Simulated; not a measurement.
## Si48O (charge +1): geometry relaxation (part 4 of 4)

Continued. System: Si48O (defect cell, 49 atoms in the cell, total charge +1). Method: DFT PBE, scalar-relativistic, plane waves, PAW, spin-polarised; cutoff 420 eV, 3×3×3 k-mesh, Gaussian smearing of 0.02 eV, collinear spins. The structure derives from a Materials Project entry. It belongs to a series of runs on one base structure; here: O interstitial, charge +1, atoms relaxed at the host's cell.

### Trajectory as extended XYZ (Å, eV, eV/Å), 3 frames, from step=1 to step=3
```
49
Lattice="-3.8513 -6.6706 6.3650 7.7026 0.0000 6.3650 -3.8513 6.6706 6.3650" Properties=species:S:1:pos:R:3:forces:R:3 step=1 energy=-31088.14029
Si   -1.9463   -1.1383    6.7854    0.0049  -0.0063   0.0141
Si   -3.8573    2.2202    6.7715    0.0047  -0.0043   0.0146
Si    0.0059   -4.4506    6.7715    0.0013   0.0062   0.0146
Si    1.9590   -1.1164    6.7854    0.0030   0.0074   0.0141
Si    1.9479   -1.1310   13.1181   -0.0243   0.0073   0.0148
Si   -3.8504   -4.5870    6.7965   -0.0075   0.0245  -0.1219
Si   -0.0126    2.2547    6.7854   -0.0079  -0.0011   0.0141
Si    0.0056    2.2524   13.1181    0.0058  -0.0246   0.0148
Si   -2.0473    5.6281    6.7965    0.0250  -0.0058  -0.1219
Si    3.8513    2.2304    6.7715   -0.0060  -0.0019   0.0146
Si   -1.9534   -1.1214   13.1181    0.0184   0.0174   0.0148
Si    5.8977   -1.0410    6.7965   -0.0175  -0.0187  -0.1219
Si    0.0046   -2.2163    9.9507    0.0070  -0.0192   0.0252
Si   -1.9217    1.1041    9.9507   -0.0201   0.0036   0.0252
Si    1.9305   -5.5476    9.9082   -0.0108   0.0015   0.0160
Si    3.9180   -2.1878    9.9560   -0.0150  -0.0344  -0.0078
Si   -3.8537   -2.2992    9.9560   -0.0223   0.0302  -0.0078
Si    1.9529    1.1280    3.6452    0.0106   0.0145   0.0401
Si    1.9170    1.1122    9.9507    0.0132   0.0156   0.0252
Si   -5.7697    1.1019    9.9082    0.0067   0.0086   0.0160
Si   -0.0643    4.4870    9.9560    0.0373   0.0042  -0.0078
Si   -1.9533    1.1273    3.6452   -0.0179   0.0020   0.0401
Si    3.8391    4.4457    9.9082    0.0041  -0.0101   0.0160
Si    0.0004   -2.2552    3.6452    0.0072  -0.0164   0.0401
Si   -1.9479   -1.1310    9.1595    0.0243   0.0073  -0.0148
Si   -3.8453    2.2202    9.1410   -0.0047  -0.0043  -0.0146
Si   -0.0001   -4.4402    9.1410    0.0060  -0.0019  -0.0146
Si    1.9534   -1.1214    9.1595   -0.0184   0.0174  -0.0148
Si    1.9463   -1.1383   15.4922   -0.0049  -0.0063  -0.0141
Si   -3.8521   -4.5870    9.1160    0.0075   0.0245   0.1219
Si   -0.0056    2.2524    9.1595   -0.0058  -0.0246  -0.0148
Si    0.0126    2.2547   15.4922    0.0079  -0.0011  -0.0141
Si   -2.0464    5.6296    9.1160    0.0175  -0.0187   0.1219
Si    3.8454    2.2201    9.1410   -0.0013   0.0062  -0.0146
Si   -1.9590   -1.1164   15.4922   -0.0030   0.0074  -0.0141
Si    5.8986   -1.0425    9.1160   -0.0250  -0.0058   0.1219
Si   -0.0046   -2.2163   12.3269   -0.0070  -0.0192  -0.0252
Si   -1.9170    1.1122   12.3269   -0.0132   0.0156  -0.0252
Si    1.8984   -5.5426   12.2674   -0.0106   0.0145  -0.0401
Si    3.8537   -2.2992   12.3215    0.0223   0.0302   0.0078
Si   -3.9180   -2.1878   12.3215    0.0150  -0.0344   0.0078
Si    1.9207    1.1230    6.0043    0.0108   0.0015  -0.0160
Si    1.9217    1.1041   12.3269    0.0201   0.0036  -0.0252
Si   -5.7493    1.1273   12.2674    0.0179   0.0020  -0.0401
Si    0.0643    4.4870   12.3215   -0.0373   0.0042   0.0078
Si   -1.9329    1.1019    6.0043   -0.0067   0.0086  -0.0160
Si    3.8509    4.4154   12.2674   -0.0072  -0.0164  -0.0401
Si    0.0121   -2.2249    6.0043   -0.0041  -0.0101  -0.0160
O     0.0000    0.0000    1.5913    0.0000   0.0000   0.0000
49
Lattice="-3.8513 -6.6706 6.3650 7.7026 0.0000 6.3650 -3.8513 6.6706 6.3650" Properties=species:S:1:pos:R:3:forces:R:3 step=2 energy=-31088.14535
Si   -1.9443   -1.1369    6.7885   -0.0033  -0.0027   0.0018
Si   -3.8561    2.2219    6.7723    0.0019   0.0007   0.0098
Si    0.0038   -4.4505    6.7723   -0.0015   0.0013   0.0098
Si    1.9568   -1.1154    6.7885    0.0040  -0.0015   0.0018
Si    1.9439   -1.1297   13.1166   -0.0024  -0.0014   0.0045
Si   -3.8507   -4.5839    6.7917   -0.0031   0.0189  -0.0528
Si   -0.0125    2.2523    6.7885   -0.0007   0.0042   0.0018
Si    0.0064    2.2483   13.1166    0.0024  -0.0014   0.0045
Si   -2.0444    5.6267    6.7917    0.0179  -0.0068  -0.0528
Si    3.8523    2.2285    6.7723   -0.0004  -0.0020   0.0098
Si   -1.9502   -1.1186   13.1166    0.0000   0.0028   0.0045
Si    5.8951   -1.0429    6.7917   -0.0149  -0.0121  -0.0528
Si    0.0056   -2.2200    9.9521    0.0010  -0.0012   0.0092
Si   -1.9254    1.1051    9.9521   -0.0015  -0.0003   0.0092
Si    1.9298   -5.5478    9.9059   -0.0031  -0.0002   0.0078
Si    3.9129   -2.1920    9.9554    0.0036  -0.0088  -0.0089
Si   -3.8548   -2.2927    9.9554   -0.0094   0.0013  -0.0089
Si    1.9533    1.1283    3.6498   -0.0026   0.0019   0.0063
Si    1.9198    1.1149    9.9521    0.0005   0.0015   0.0092
Si   -5.7694    1.1027    9.9059    0.0014   0.0027   0.0078
Si   -0.0582    4.4847    9.9554    0.0058   0.0075  -0.0089
Si   -1.9538    1.1274    3.6498   -0.0003  -0.0032   0.0063
Si    3.8396    4.4451    9.9059    0.0017  -0.0026   0.0078
Si    0.0005   -2.2558    3.6498    0.0029   0.0013   0.0063
Si   -1.9439   -1.1297    9.1610    0.0024  -0.0014  -0.0045
Si   -3.8465    2.2219    9.1402   -0.0019   0.0007  -0.0098
Si   -0.0010   -4.4421    9.1402    0.0004  -0.0020  -0.0098
Si    1.9502   -1.1186    9.1610    0.0000   0.0028  -0.0045
Si    1.9443   -1.1369   15.4891    0.0033  -0.0027  -0.0018
Si   -3.8519   -4.5839    9.1209    0.0031   0.0189   0.0528
Si   -0.0064    2.2483    9.1610   -0.0024  -0.0014  -0.0045
Si    0.0125    2.2523   15.4891    0.0007   0.0042  -0.0018
Si   -2.0438    5.6277    9.1209    0.0149  -0.0121   0.0528
Si    3.8475    2.2202    9.1402    0.0015   0.0013  -0.0098
Si   -1.9568   -1.1154   15.4891   -0.0040  -0.0015  -0.0018
Si    5.8957   -1.0439    9.1209   -0.0179  -0.0068   0.0528
Si   -0.0056   -2.2200   12.3255   -0.0010  -0.0012  -0.0092
Si   -1.9198    1.1149   12.3255   -0.0005   0.0015  -0.0092
Si    1.8980   -5.5423   12.2628    0.0026   0.0019  -0.0063
Si    3.8548   -2.2927   12.3222    0.0094   0.0013   0.0089
Si   -3.9129   -2.1920   12.3222   -0.0036  -0.0088   0.0089
Si    1.9215    1.1228    6.0067    0.0031  -0.0002  -0.0078
Si    1.9254    1.1051   12.3255    0.0015  -0.0003  -0.0092
Si   -5.7488    1.1274   12.2628    0.0003  -0.0032  -0.0063
Si    0.0582    4.4847   12.3222   -0.0058   0.0075   0.0089
Si   -1.9332    1.1027    6.0067   -0.0014   0.0027  -0.0078
Si    3.8508    4.4149   12.2628   -0.0029   0.0013  -0.0063
Si    0.0116   -2.2255    6.0067   -0.0017  -0.0026  -0.0078
O     0.0000    0.0000    1.5913    0.0000   0.0000   0.0000
49
Lattice="-3.8513 -6.6706 6.3650 7.7026 0.0000 6.3650 -3.8513 6.6706 6.3650" Properties=species:S:1:pos:R:3:forces:R:3 step=3 energy=-31088.14620
Si   -1.9437   -1.1360    6.7890    0.0000   0.0011   0.0003
Si   -3.8559    2.2228    6.7730   -0.0001  -0.0005  -0.0004
Si    0.0029   -4.4507    6.7730    0.0005   0.0001  -0.0004
Si    1.9556   -1.1153    6.7890   -0.0009  -0.0006   0.0003
Si    1.9432   -1.1296   13.1166   -0.0006   0.0004   0.0002
Si   -3.8508   -4.5808    6.7886    0.0006   0.0066  -0.0032
Si   -0.0119    2.2513    6.7890    0.0009  -0.0005   0.0003
Si    0.0067    2.2477   13.1166   -0.0001  -0.0007   0.0002
Si   -2.0417    5.6253    6.7886    0.0055  -0.0038  -0.0032
Si    3.8529    2.2279    6.7730   -0.0004   0.0004  -0.0004
Si   -1.9499   -1.1181   13.1166    0.0007   0.0003   0.0002
Si    5.8925   -1.0445    6.7886   -0.0060  -0.0028  -0.0032
Si    0.0059   -2.2208    9.9527   -0.0003   0.0003  -0.0001
Si   -1.9262    1.1052    9.9527    0.0004   0.0001  -0.0001
Si    1.9290   -5.5480    9.9061   -0.0002   0.0008  -0.0011
Si    3.9115   -2.1943    9.9550    0.0021   0.0019  -0.0020
Si   -3.8560   -2.2903    9.9550    0.0006  -0.0027  -0.0020
Si    1.9529    1.1283    3.6505   -0.0029  -0.0009  -0.0039
Si    1.9203    1.1155    9.9527   -0.0001  -0.0004  -0.0001
Si   -5.7692    1.1035    9.9061    0.0008  -0.0002  -0.0011
Si   -0.0555    4.4846    9.9550   -0.0027   0.0008  -0.0020
Si   -1.9535    1.1271    3.6505    0.0022  -0.0021  -0.0039
Si    3.8403    4.4446    9.9061   -0.0006  -0.0006  -0.0011
Si    0.0007   -2.2553    3.6505    0.0007   0.0030  -0.0039
Si   -1.9432   -1.1296    9.1610    0.0006   0.0004  -0.0002
Si   -3.8467    2.2228    9.1396    0.0001  -0.0005   0.0004
Si   -0.0017   -4.4427    9.1396    0.0004   0.0004   0.0004
Si    1.9499   -1.1181    9.1610   -0.0007   0.0003  -0.0002
Si    1.9437   -1.1360   15.4886    0.0000   0.0011  -0.0003
Si   -3.8518   -4.5808    9.1239   -0.0006   0.0066   0.0032
Si   -0.0067    2.2477    9.1610    0.0001  -0.0007  -0.0002
Si    0.0119    2.2513   15.4886   -0.0009  -0.0005  -0.0003
Si   -2.0412    5.6261    9.1239    0.0060  -0.0028   0.0032
Si    3.8484    2.2199    9.1396   -0.0005   0.0001   0.0004
Si   -1.9556   -1.1153   15.4886    0.0009  -0.0006  -0.0003
Si    5.8929   -1.0453    9.1239   -0.0055  -0.0038   0.0032
Si   -0.0059   -2.2208   12.3249    0.0003   0.0003   0.0001
Si   -1.9203    1.1155   12.3249    0.0001  -0.0004   0.0001
Si    1.8984   -5.5424   12.2620    0.0029  -0.0009   0.0039
Si    3.8560   -2.2903   12.3226   -0.0006  -0.0027   0.0020
Si   -3.9115   -2.1943   12.3226   -0.0021   0.0019   0.0020
Si    1.9223    1.1226    6.0064    0.0002   0.0008   0.0011
Si    1.9262    1.1052   12.3249   -0.0004   0.0001   0.0001
Si   -5.7490    1.1271   12.2620   -0.0022  -0.0021   0.0039
Si    0.0555    4.4846   12.3226    0.0027   0.0008   0.0020
Si   -1.9333    1.1035    6.0064   -0.0008  -0.0002   0.0011
Si    3.8506    4.4153   12.2620   -0.0007   0.0030   0.0039
Si    0.0110   -2.2261    6.0064    0.0006  -0.0006   0.0011
O     0.0000    0.0000    1.5913    0.0000   0.0000   0.0000
```

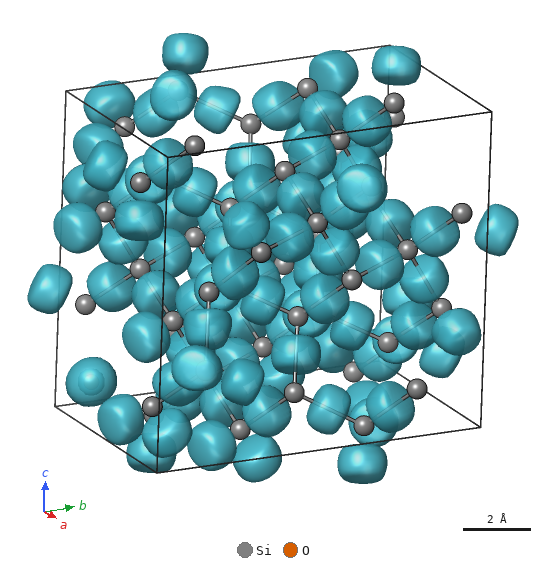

Figure 1. Isosurface of the ELF at 0.75 (cyan), seen slightly off an axis. Only the valence region is drawn (cores and ρ < 0.01 e/Å³ removed). Sticks mark near contacts. The outline is the calculation cell. Values along the shortest contacts: Si–Si (2.34 Å): the ELF peaks at about 0.95 between the atoms (a covalent bond). The fields are those of the smooth PAW valence density.

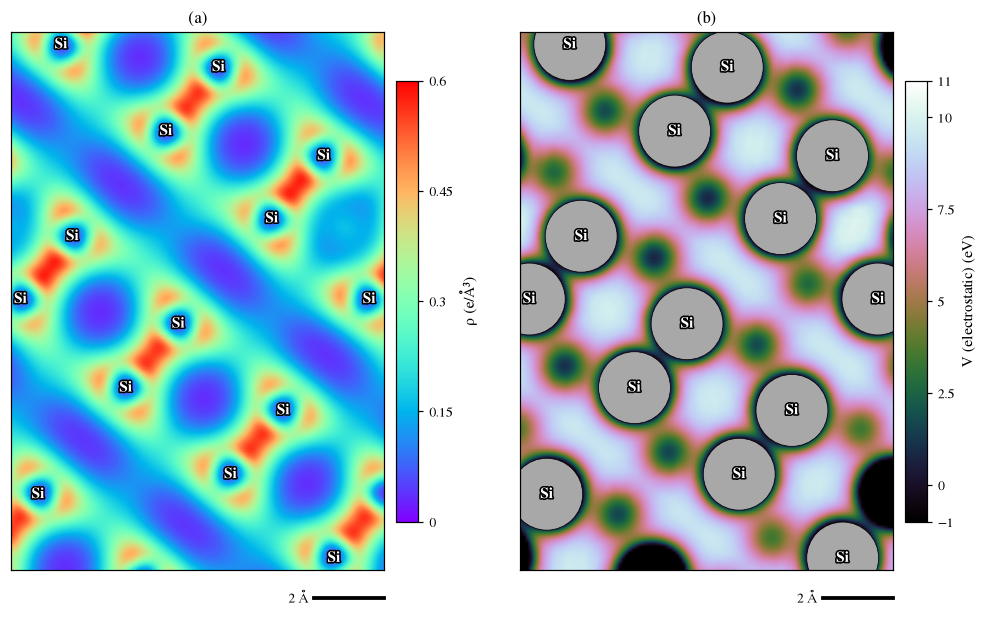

Figure 2. (a) valence pseudo-density; (b) electrostatic potential energy of an electron on the (11̄0) plane of the calculation cell. Grey discs, where drawn, cover atomic cores. The section cuts through Si sites. Si–Si (2.34 Å): the density is about 0.57 e/Å³ at the midpoint, a local maximum along the line. Si–Si (2.37 Å): ρ is about 0.55 e/Å³ halfway, a local maximum along the line. Away from the nuclei the density in this plane falls to 0.03 e/Å³ at its lowest. Outside the cores the potential energy rises away from the atoms and is highest about 1.1 Å from the nearest atoms; outside the discs it spans about 11 eV, and its zero is arbitrary.

This output came from the following input.

### Input
```yaml
crystal:
  lattice:
    - [-3.8512806405, -6.6706137437, 6.3650226989]
    - [7.7025612811, 1.0e-10, 6.3650226989]
    - [-3.8512806406, 6.6706137436, 6.3650226989]
  atoms:
    - { symbol: Si, position: [0.524898954, 0.1868924356, 0.3542538954] }
    - { symbol: Si, position: [0.3551351696, 0.0207717636, 0.6879611648] }
    - { symbol: Si, position: [0.6879611648, 0.3551351696, 0.0207717636] }
    - { symbol: Si, position: [0.3542538954, 0.524898954, 0.1868924356] }
    - { symbol: Si, position: [0.687471025, 0.8555786806, 0.5179196146] }
    - { symbol: Si, position: [0.8663855736, 0.0226720708, 0.1787352072], spin: 0.077 }
    - { symbol: Si, position: [0.1868924356, 0.3542538954, 0.524898954] }
    - { symbol: Si, position: [0.5179196146, 0.687471025, 0.8555786806] }
    - { symbol: Si, position: [0.0226720708, 0.1787352072, 0.8663855736], spin: 0.077 }
    - { symbol: Si, position: [0.0207717636, 0.6879611648, 0.3551351696] }
    - { symbol: Si, position: [0.8555786806, 0.5179196146, 0.687471025] }
    - { symbol: Si, position: [0.1787352072, 0.8663855736, 0.0226720708], spin: 0.077 }
    - { symbol: Si, position: [0.6870354311, 0.52151623, 0.3547898308] }
    - { symbol: Si, position: [0.52151623, 0.3547898308, 0.6870354311] }
    - { symbol: Si, position: [0.8511723401, 0.685980684, 0.0195183129] }
    - { symbol: Si, position: [0.5158284816, 0.8605038165, 0.1878473193] }
    - { symbol: Si, position: [0.8605038165, 0.1878473193, 0.5158284816] }
    - { symbol: Si, position: [0.0218344003, 0.3599200371, 0.190930012], spin: 0.077 }
    - { symbol: Si, position: [0.3547898308, 0.6870354311, 0.52151623] }
    - { symbol: Si, position: [0.685980684, 0.0195183129, 0.8511723401] }
    - { symbol: Si, position: [0.1878473193, 0.5158284816, 0.8605038165] }
    - { symbol: Si, position: [0.190930012, 0.0218344003, 0.3599200371], spin: 0.077 }
    - { symbol: Si, position: [0.0195183129, 0.8511723401, 0.685980684] }
    - { symbol: Si, position: [0.3599200371, 0.190930012, 0.0218344003], spin: 0.077 }
    - { symbol: Si, position: [0.6487470521, 0.3110879861, 0.4791956417] }
    - { symbol: Si, position: [0.4787055018, 0.1458949031, 0.8115314971] }
    - { symbol: Si, position: [0.8115314971, 0.4787055018, 0.1458949031] }
    - { symbol: Si, position: [0.4791956417, 0.6487470521, 0.3110879861] }
    - { symbol: Si, position: [0.8124127713, 0.9797742311, 0.6417677126] }
    - { symbol: Si, position: [0.9879314594, 0.1439945959, 0.300281093], spin: 0.077 }
    - { symbol: Si, position: [0.3110879861, 0.4791956417, 0.6487470521] }
    - { symbol: Si, position: [0.6417677126, 0.8124127713, 0.9797742311] }
    - { symbol: Si, position: [0.1439945959, 0.300281093, 0.9879314594], spin: 0.077 }
    - { symbol: Si, position: [0.1458949031, 0.8115314971, 0.4787055018] }
    - { symbol: Si, position: [0.9797742311, 0.6417677126, 0.8124127713] }
    - { symbol: Si, position: [0.300281093, 0.9879314594, 0.1439945959], spin: 0.077 }
    - { symbol: Si, position: [0.8118768358, 0.6451504366, 0.4796312355] }
    - { symbol: Si, position: [0.6451504366, 0.4796312355, 0.8118768358] }
    - { symbol: Si, position: [0.9757366547, 0.8067466296, 0.1448322664], spin: 0.077 }
    - { symbol: Si, position: [0.650838185, 0.9788193473, 0.3061628501] }
    - { symbol: Si, position: [0.9788193473, 0.3061628501, 0.650838185] }
    - { symbol: Si, position: [0.1471483538, 0.4806859827, 0.3154943265] }
    - { symbol: Si, position: [0.4796312355, 0.8118768358, 0.6451504366] }
    - { symbol: Si, position: [0.8067466296, 0.1448322664, 0.9757366547], spin: 0.077 }
    - { symbol: Si, position: [0.3061628501, 0.650838185, 0.9788193473] }
    - { symbol: Si, position: [0.3154943265, 0.1471483538, 0.4806859827] }
    - { symbol: Si, position: [0.1448322664, 0.9757366547, 0.8067466296], spin: 0.077 }
    - { symbol: Si, position: [0.4806859827, 0.3154943265, 0.1471483538] }
    - { symbol: O, position: [0.0833333333, 0.0833333333, 0.0833333333], spin: 0.077 }
  host:
    lattice:
      - [3.8512806406, 0.0, 0.0]
      - [-1.9256403203, 3.3353068718, 0.0]
      - [0.0, 0.0, 6.3650226989]
    atoms:
      - { symbol: Si, position: [0.3333333333, 0.6666666667, 0.0629309398] }
      - { symbol: Si, position: [0.6666666667, 0.3333333333, 0.5629309398] }
      - { symbol: Si, position: [0.3333333333, 0.6666666667, 0.4370690602] }
      - { symbol: Si, position: [0.6666666667, 0.3333333333, 0.9370690602] }
total_charge: 1
basis:
  ecutwfc: 420
  xc_grid: 2
kpoints:
  mp_grid: { grid: [3, 3, 3], shift: [0.0, 0.0, 0.0] }
hamiltonian:
  xc: pbe
scf:
  occupations: { method: gaussian, width: 0.02 }
output:
  forces: true
  stress: false
  eigenvalues: true
  populations: true
  charged_corrections:
    defect_position: [0.08333333, 0.08333333, 0.08333333]
    epsilon: [[12.6179, 0.0, 0.0], [0.0, 12.6179, 0.0], [0.0, 0.0, 13.7067]]
  write_density: true
  write_potential: true
  elf: true
  volumetric_format: npy
magnetization:
  spin_polarized: true
relax:
  adjacent_minimum: "off"
  f_tol: 0.025
  max_steps: 45
```

Run as:
```bash
dft run input.yaml --threads 4 --pin off --max-ram 8192MiB --backend cpu --events-out ev --progress --plain --runs-dir out
```

### Summary

- outcome: converged
- electrons treated: 197
- free energy: −31088.1462 eV
- Fermi energy: 5.769 eV
- gap on the k-point mesh: none (metallic)
- net moment of the cell: 0.85 μB
- integrated absolute moment: 0.91 μB
- final volume: 981.12 Å³
- largest force (length of the vector) at the end: 0.007 eV/Å
- hardware: 4 threads of Intel Xeon (Granite Rapids), 64 GiB of memory available, shared host
- wall time: 4.1 min (CPU time 15 min)
- peak memory: 3.7 GiB
